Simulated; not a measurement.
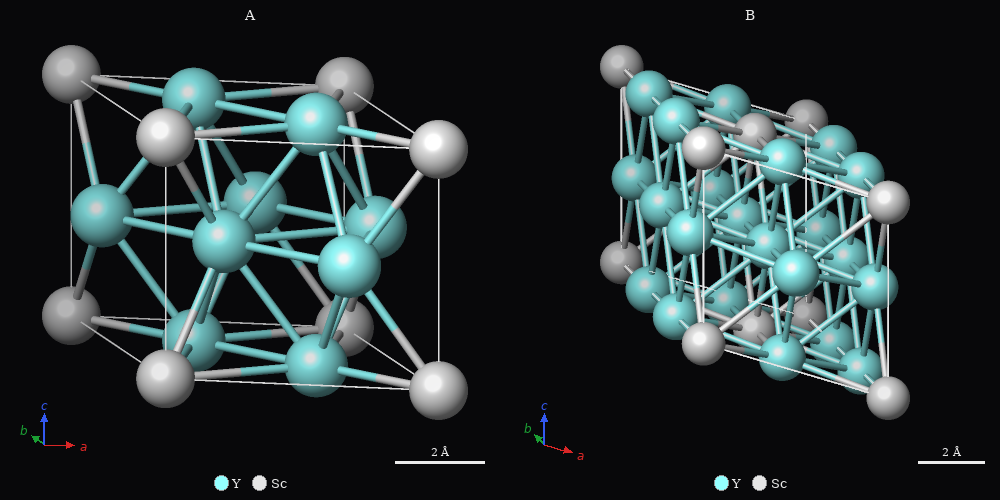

Two structures of Y$_{5}$Sc, each relaxed to rest (conventional cells in solid outline, small ones repeated, not to one scale). Method: DFT PBE, scalar-relativistic, plane waves, PAW, without spin polarisation.

**Name structures A and B.**

A: 6 atoms a cell on a primitive hexagonal lattice, P-62m. B: 12 atoms a cell on a base-centred monoclinic lattice, C2/m.

**Which polymorph is favoured?**

A is lower, by 30 meV/atom at this level of theory (energies at zero smearing). Volumes: A 31.4, B 31.1 Å³/atom.

Of two timed runs behind this (PBE cell relaxation), the shorter took 49 s of wall time and the longer 3.3 min, on one thread of Intel Xeon 6975P-C (Granite Rapids) or Intel Xeon Platinum 8375C (Ice Lake). Shared hosts; development build.
